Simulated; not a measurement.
# AlAs (F-43m): convergence test of the plane-wave cutoff in Python

How high a cutoff does AlAs (F-43m) need? Aim: a convergence test of the plane-wave cutoff, for AlAs (F-43m), run from a script.

Computed with an electronic-structure code, driven from Python. Level of theory: DFT PBEsol, plane waves, PAW.

### Step 1. The system

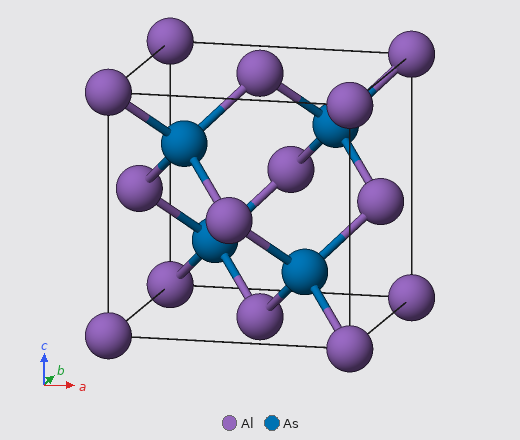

The starting structure, viewed slightly off an axis; aluminium purple, arsenic blue. The cell is the conventional one. Atoms on cell faces are repeated.

The script reads alas.cif:

```cif
data_AlAs
_cell_length_a 4.002790
_cell_length_b 4.002790
_cell_length_c 4.002790
_cell_angle_alpha 60.00000
_cell_angle_beta 60.00000
_cell_angle_gamma 60.00000
_symmetry_space_group_name_H-M 'P 1'
_symmetry_Int_Tables_number 1
loop_
_symmetry_equiv_pos_as_xyz
'x, y, z'
loop_
_atom_site_label
_atom_site_type_symbol
_atom_site_fract_x
_atom_site_fract_y
_atom_site_fract_z
Al1 Al    0.000000    0.000000    0.000000
As2 As    0.250000    0.250000    0.250000
```

### Step 2. The code

Contents of alas.py:

```python
'''Cutoff test for AlAs.'''

import csv
import warnings

import dft
from ase.io import read

warnings.simplefilter('ignore', dft.DeckWarning)

atoms = read('alas.cif')
structure = dft.Crystal.from_ase(atoms)

job = (
    structure.calculation()
    .functional('pbesol')
    .kpoints(mesh=(6, 6, 6), center='gamma')
    .occupations('fixed')
)

rows = []
for value in [250, 350, 450, 550, 650, 750]:
    r = job.basis(value).run().report
    rows.append((value, r['free_energy_ev'] / len(r['lattice']['sites']), r['n_iterations'], r['n_pw']))

with open('ecut.csv', 'w', newline='') as handle:
    writer = csv.writer(handle)
    writer.writerow(['cutoff (eV)', 'F/atom (eV)', 'iterations', 'plane waves'])
    writer.writerows([round(v, 5) if isinstance(v, float) else v for v in row] for row in rows)

# differences from the last row
for row in rows[:-1]:
    shift = 1000 * (row[1] - rows[-1][1])
    print(f'{row[0]}: {shift:+.2f} meV/atom' + ('  (within 2 meV)' if abs(shift) < 2 else ''))
```

### Step 3. What the engine is handed

The engine receives this input (first run):

```yaml
crystal:
  lattice:
    - [4.00279, 0.0, 0.0]
    - [2.0013950000000005, 3.466517826014313, 0.0]
    - [2.0013950000000005, 1.1555059420047713, 3.2682643491716923]
  atoms:
    - { symbol: Al, position: [0.0, 0.0, 0.0] }
    - { symbol: As, position: [0.25000000000000006, 0.25, 0.25] }
basis:
  ecutwfc: 250.0
kpoints:
  mp_grid:
    grid: [6, 6, 6]
    shift: [0.0, 0.0, 0.0]
hamiltonian:
  xc: pbesol
scf:
  occupations:
    method: fixed
```

### Step 4. Running it

Command:

```bash
> python alas.py
```

Standard output:

```text
250: +383.32 meV/atom
350: +6.90 meV/atom
450: +0.35 meV/atom  (within 2 meV)
550: +0.11 meV/atom  (within 2 meV)
650: +0.03 meV/atom  (within 2 meV)
```

Run time: 8.6 s. Hardware: 1 thread of Arm Neoverse V1, shared host; peak memory 0.44 GiB.

It wrote ecut.csv:

```csv
cutoff (eV),F/atom (eV),iterations,plane waves
250,-2668.83249,6,411
350,-2669.2089,6,645
450,-2669.21546,6,941
550,-2669.21569,6,1363
650,-2669.21578,6,1687
750,-2669.2158,6,2085
```

### Step 5. What changed from run to run

The engine's inputs for some of the other runs:

Run 3, against run 1:

```diff
@@ -10 +10 @@
-  ecutwfc: 250.0
+  ecutwfc: 450.0
```

Run 5, against run 1:

```diff
@@ -10 +10 @@
-  ecutwfc: 250.0
+  ecutwfc: 650.0
```

Run 6, against run 1:

```diff
@@ -10 +10 @@
-  ecutwfc: 250.0
+  ecutwfc: 750.0
```

### Step 6. Run by run

One row for each of the 6 runs:

```
run  cutoff (eV)  energy from run 6 (meV/atom)  gap on the mesh (eV)  SCF cycles  CPU time (s)
  1          250                        383.32                  1.34           6          0.66
  2          350                          6.90                  1.32           6          0.64
  3          450                          0.35                  1.33           6           0.9
  4          550                          0.11                  1.33           6           1.2
  5          650                          0.03                  1.33           6           1.6
  6          750                          0.00                  1.33           6           1.7
```

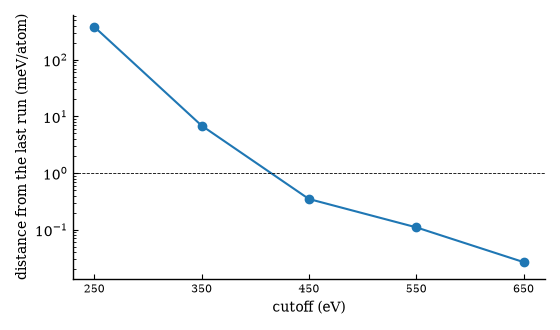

How far each run lies from the last one; the dashed line marks 1 meV/atom.

### Step 7. What came out

| quantity | value |
| --- | --- |
| runs compared | 6 |
| last run but one, from the last | +0.03 meV/atom |
| within 5 meV/atom of the last run from | 450 |

What this shows: Runs 1, 2: each has a cutoff under the recommended one, so what rests on them isn't a property of the system. From 450 eV on it stays within 2 meV an atom of the value at 750 eV; the first row (250 eV) is off by 383.3 meV and the last but one by 0.03 meV. The energy falls steadily, as expected when plane waves are added. Caveats:
- Shifts are counted from the last row, which is itself no proven limit.
